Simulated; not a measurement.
InGaAs₂: several calculations on one system

**1. Relaxation**

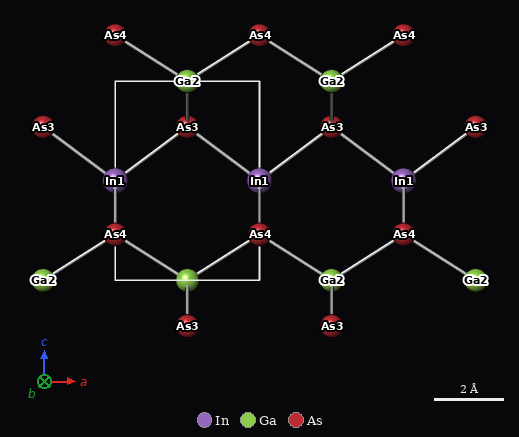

Starting structure of solid InGaAs$_{2}$ (set up in P-4m2). The picture is a ball-and-stick view of the cell of the calculation, repeated 2 × 1 × 1 with one cell outlined, seen along the b axis.

Case: biaxial strain in the a-b plane of +2.0 %; c and atoms relaxed.

Computed with an electronic-structure code, DFT r2SCAN, scalar-relativistic, plane waves, PAW.

Input file:
```yaml
crystal:
  lattice:
    - [4.2363478105, 0.0, 0.0]
    - [0.0, 4.2363478105, 0.0]
    - [0.0, 0.0, 5.8512349979]
  atoms:
    - { symbol: In, position: [0.0, 0.0, 0.5] }
    - { symbol: Ga, position: [0.5, 0.5, 0.0] }
    - { symbol: As, position: [0.5, 0.0, 0.7699481271] }
    - { symbol: As, position: [0.0, 0.5, 0.2300518729] }
basis:
  ecutwfc: 500
kpoints:
  mp_grid: { grid: [8, 8, 6] }
hamiltonian:
  xc: r2scan
scf:
  occupations: { method: gaussian, width: 0.01 }
output:
  forces: true
  stress: true
  eigenvalues: true
relax:
  adjacent_minimum: "off"
  f_tol: 0.008
  max_steps: 40
  cell: { stress_tol: 0.015, fix: [a, b, gamma] }
```

Command:
```bash
dft run input.yaml --threads 1 --pin off --max-ram 2560MiB --backend cpu --events-out ev --progress --plain --runs-dir out
```

Where does the relaxation end?

The atoms keep their places relative to the cell (all moves are under 0.005 Å). Cell: a = b unchanged at 4.236 Å, c 5.851 → 5.805 Å (−0.8 %). Volume −0.8 %. Near-neighbour distances that change, for instance: In1–As3 2.642 → 2.634 Å, Ga2–As3 2.510 → 2.504 Å. The space group stays P-4m2 (No. 115). The energy falls by 0.5 meV per atom in 3 accepted moves (4 points after the start). The largest force component goes from 0.019 to under 0.0001 eV/Å. The pressure goes from −1.67 to −1.22 GPa. The SCF was repeated once at an unchanged geometry on a basis and grid sized afresh for the cell, which shifted the energy by less than 0.05 meV per atom at most.

History of the run:

```json
{"step": "0", "E − E(0), meV/atom": "0.00", "largest force component, eV/Å": "0.0193", "pressure, GPa": "-1.67", "volume, Å³/atom": "26.253", "note": ""}
{"step": "1", "E − E(0), meV/atom": "-0.42", "largest force component, eV/Å": "0.0493", "pressure, GPa": "-1.10", "volume, Å³/atom": "26.004", "note": ""}
{"step": "2", "E − E(0), meV/atom": "-0.48", "largest force component, eV/Å": "0.0142", "pressure, GPa": "-1.20", "volume, Å³/atom": "26.038", "note": ""}
{"step": "3", "E − E(0), meV/atom": "-0.48", "largest force component, eV/Å": "0.0001", "pressure, GPa": "-1.21", "volume, Å³/atom": "26.046", "note": ""}
{"step": "4", "E − E(0), meV/atom": "-0.45", "largest force component, eV/Å": "0.0001", "pressure, GPa": "-1.22", "volume, Å³/atom": "26.046", "note": "same geometry, new basis"}
```

**2. Relaxation**

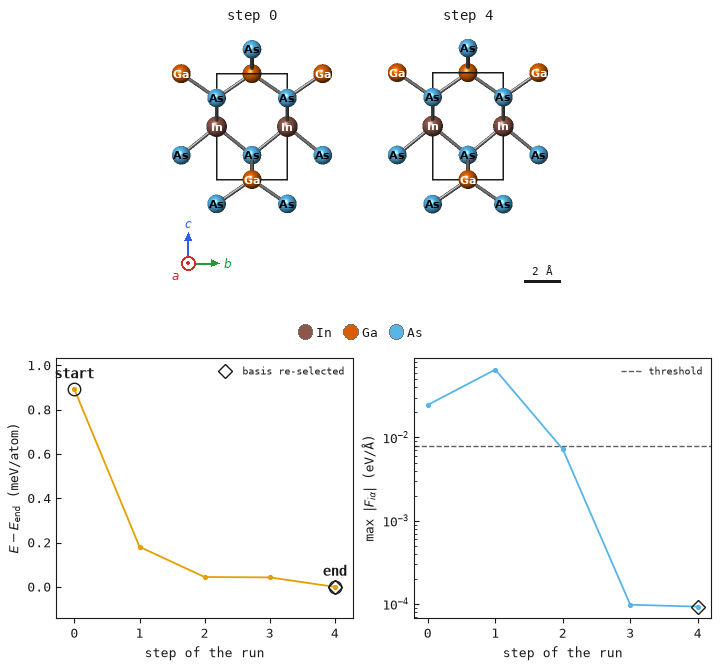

First and last geometry of a relaxation of crystalline InGaAs₂ (set up in P-4m2), with the history of the run. Style: ball-and-stick. Shown: the cell of the calculation, along the a axis.

Case: biaxial strain in the a-b plane of -3.0 %; c and atoms relaxed.

Method: DFT r2SCAN, scalar-relativistic, plane waves, PAW. Settings: plane-wave cutoff 500 eV; k-point mesh 8 × 8 × 6; occupations gaussian; smearing width 0.01 eV; no spin polarisation; cell relaxed at fixed a, b, gamma; force threshold 0.008 eV/Å; at most 40 steps.

Read the history and describe the run.

It converged. Over 3 accepted moves (4 points after the start) the energy falls by 0.9 meV per atom. Largest force component: 0.025 eV/Å at the start, under 0.0001 eV/Å at the end. The pressure goes from 2.92 to 2.15 GPa. The SCF was repeated once at an unchanged geometry on a basis and grid sized afresh for the cell, which shifted the energy by less than 0.05 meV per atom at most. No atom moves by more than 0.005 Å relative to the cell. The drawn cell changes as follows: a = b unchanged at 4.029 Å, c 6.029 → 6.088 Å (+1.0 %); the volume changes by +1.0 %. Among the contacts that change: As–In 2.590 → 2.600 Å, As–Ga 2.446 → 2.453 Å. The space group stays P-4m2 (No. 115).

```csv
step,"E − E(0), meV/atom","largest force component, eV/Å","pressure, GPa","volume, Å³/atom",note
0,0.00,0.0246,2.92,24.463,
1,-0.71,0.0653,1.96,24.759,
2,-0.85,0.0072,2.14,24.706,
3,-0.85,0.0001,2.15,24.702,
4,-0.89,0.0001,2.15,24.702,"same geometry, new basis"
```

**3. Series**

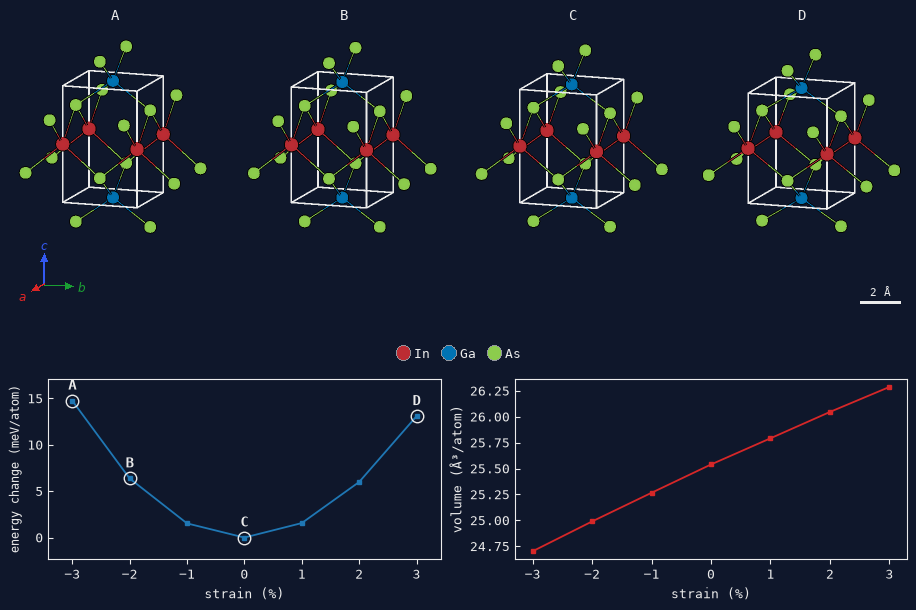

Members of a series of calculations on a crystal of InGaAs₂ (set up in P-4m2), marked on the first curve. The picture is a ball-and-stick view of the cell of the calculation, seen slightly off an axis.

Computed with DFT r2SCAN, scalar-relativistic, plane waves, PAW. Set-up: plane-wave cutoff 500 eV; k-point mesh 8 × 8 × 6; occupations gaussian; smearing width 0.01 eV; no spin polarisation.

> Describe the series.

Biaxial strain in the a–b plane, c and atoms relaxed. A (strain −3.0 %): energy change 14.8 meV/atom, volume 24.70 Å³ per atom. B (strain −2.0 %): energy change 6.4 meV/atom, volume 24.99 Å³ per atom. C (strain 0.0 %): energy change 0.0 meV/atom, volume 25.54 Å³ per atom. D (strain 3.0 %): energy change 13.1 meV/atom, volume 26.29 Å³ per atom. The rest compares A with D. The volume changes by +6.4 %, with a = b 4.029 → 4.278 Å (+6.2 %), c 6.088 → 5.746 Å (−5.6 %). Some distances before and after: As–Ga 2.453 → 2.515 Å, As–In 2.600 → 2.642 Å.

Wall times with 4 atoms in the input, where recorded: r2SCAN single point, 36 s on one thread of Intel Xeon Platinum 8375C (Ice Lake); r2SCAN cell relaxation (6 runs), 99 s to 2.2 min each on one thread of Intel Xeon Platinum 8488C (Sapphire Rapids). The times give a sense of scale, and aren't a controlled comparison. The hosts were shared, and the program was a development build.
